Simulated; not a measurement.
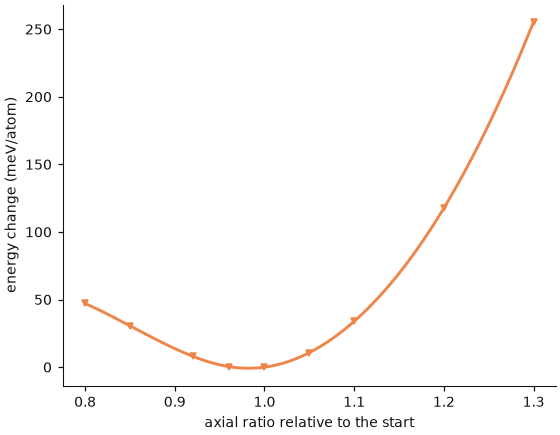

The figure shows the energy change against relative axial ratio.

Computed with an electronic-structure code: deformation of a crystal at fixed volume, lengths along the axis scaled against those across it, fractional coordinates fixed, by plane-wave density functional theory with PAW datasets, free energies less that of the undisturbed cell, pressure positive in compression; scalar-relativistic. Level: PBEsol, no spin polarisation.

Q: For which of these solids was it computed?
A. Ta, Im-3m (No. 229), 17.7 Å³/atom, path tetragonal
B. TiSi, Amm2 (No. 38), 14.7 Å³/atom, path axial
C. Ti, Im-3m (No. 229), 17.7 Å³/atom, path tetragonal

A: B, TiSi: energy change from 0 meV/atom to 255 meV/atom. The others give: Ti, energy change from −51 meV/atom to 202 meV/atom; Ta, energy change from 0 meV/atom to 423 meV/atom.

For Ti, limits of the calculation: reference crystal is not relaxed.

For TiSi, limits of the calculation: reference crystal is not relaxed; shape and atomic fractions are frozen while scaling, which makes layered, chain and framework solids too stiff.

Run times: 27 of the runs behind this (PBEsol single point) needed 4.3 to 48 s of wall time each (median 17 s), on one thread of AMD EPYC 7R43 (Zen 3) or Intel Xeon Platinum 8259CL (Skylake/Cascade Lake). The hosts were shared, so the times are rough. The program was a development build.
